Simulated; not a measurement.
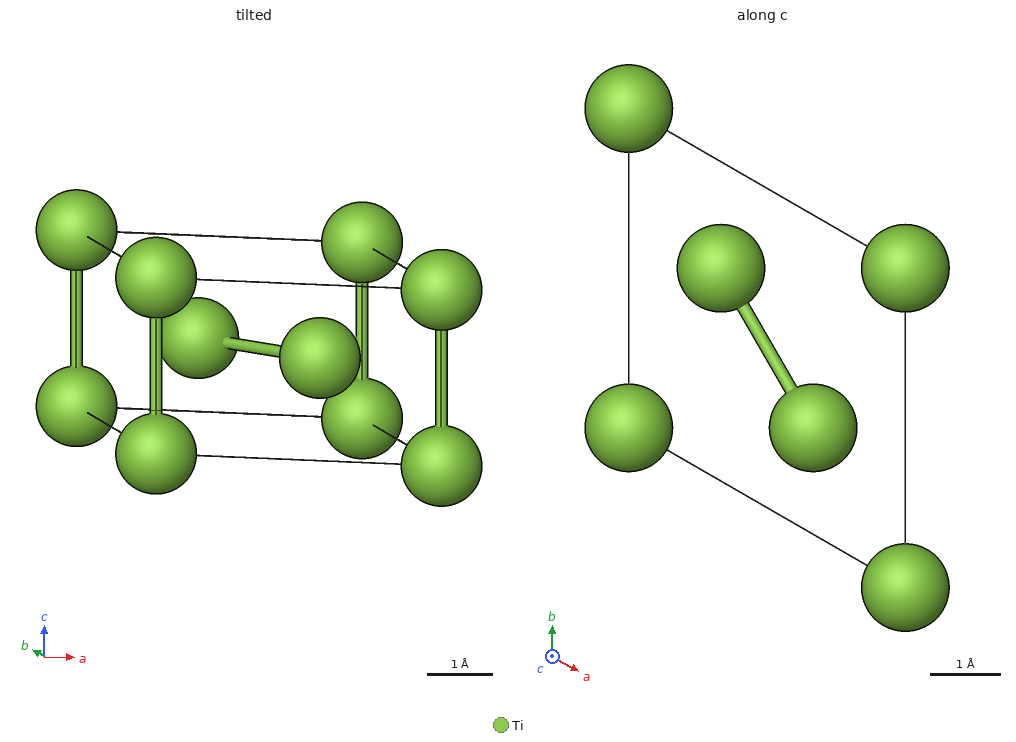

A ball-and-stick rendering, viewed slightly off an axis and along the c axis. The box is the simulation cell; atoms on or close to its faces, edges and corners are drawn wherever they repeat.

Full input:
```yaml
crystal:
  lattice:
    - [4.5680217014, 0.0, 0.0]
    - [-2.2840108507, 3.9560228385, 0.0]
    - [0.0, 0.0, 2.7680716789]
  atoms:
    - { symbol: Ti, position: [0.0, 0.0, 0.0] }
    - { symbol: Ti, position: [0.3333333333, 0.6666666667, 0.5] }
    - { symbol: Ti, position: [0.6666666667, 0.3333333333, 0.5] }
basis:
  ecutwfc: 500
kpoints:
  mp_grid: { grid: [12, 12, 18] }
hamiltonian:
  xc: r2scan
scf:
  occupations: { method: gaussian, width: 0.1 }
output:
  forces: true
  stress: true
  eigenvalues: true
```
Run as:
```sh
dft run input.yaml --threads 1 --pin off --max-ram 2560MiB --backend cpu --events-out ev --progress --plain --runs-dir out
```

Theory: DFT r2SCAN, scalar-relativistic, plane waves, PAW. Numerical settings: E_cut = 500 eV, k-grid 12×12×18, Gaussian smearing of 0.1 eV, no spin polarisation.

Question: Does it come out as a metal, or with a gap?

Answer: No gap: in this calculation bands cross the Fermi level.

Question: State the hydrostatic pressure.

Answer: The computed pressure is 2.6 GPa (compressed: it would expand). The stress isn't hydrostatic: its largest component is 5.7 GPa in size.

The structure was taken from a structure listed in the Materials Project. Later steps of the study changed the cell or its atoms. An electronic-structure calculation with the program was run on it.

Cost: the r2SCAN single point behind this (3 atoms in its input) took 30 s (wall time) on one thread of Intel Xeon Platinum 8488C (Sapphire Rapids), with a peak memory of 0.64 GiB. The host was shared with other jobs. The program was a development build.
